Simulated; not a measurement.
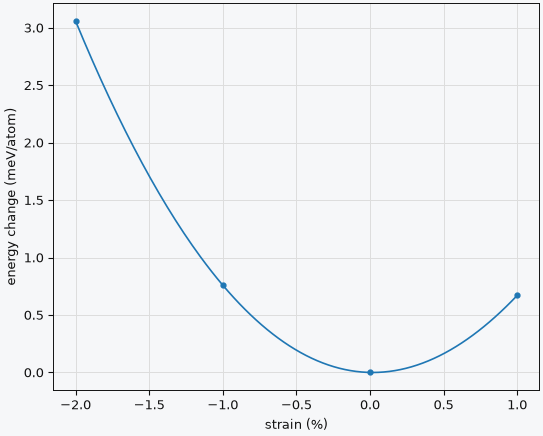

The figure shows the energy change against strain.

Calculation: energy, stress and cell of a relaxed crystal along a series of strains, atoms and what the cell freedom names relaxed within the symmetry; stress is positive in compression; plane waves with PAW datasets, Γ-centred k mesh; energies extrapolated to zero smearing. Level: PBE, no spin polarisation.

For which of these solids was it computed?
A. Rb, R-3m (No. 166), 91.1 Å³/atom, strain kind isotropic
B. PIr₂, Fm-3m (No. 225), 14.5 Å³/atom, strain kind shear ca
C. SiC, F-43m (No. 216), 10.5 Å³/atom, strain kind shear ca
D. BaSn₂, P-3m1 (No. 164), 36.5 Å³/atom, strain kind uniaxial c

Answer. A, Rb: energy change from 0.00 meV/atom to 3.06 meV/atom. The others give: BaSn₂, energy change from 0.00 meV/atom to 12.19 meV/atom; PIr₂, energy change from 0.00 meV/atom to 16.46 meV/atom; SiC, energy change from 0.00 meV/atom to 28.15 meV/atom.

For BaSn₂, limits of the calculation: a crossing between the sampled k points may be missed; odd k mesh can miss points on the zone edge.

For PIr₂, limits of the calculation: given cell holds a small stress on this mesh.

For SiC, limits of the calculation: a crossing between the sampled k points may be missed.

Wall-clock times: PBE single point (4 runs, 3 to 9 atoms), 1.4 to 32 s each; PBE cell relaxation (6 runs, 3 atoms), 30 to 41 s each; PBE relaxation (13 runs, 4 to 9 atoms), 51 s to 3.7 min each. They ran on one thread of AMD EPYC 9R45 (Zen 5), where recorded. Each time covers all that its run computed. Some hosts were shared, and the program was a development build.
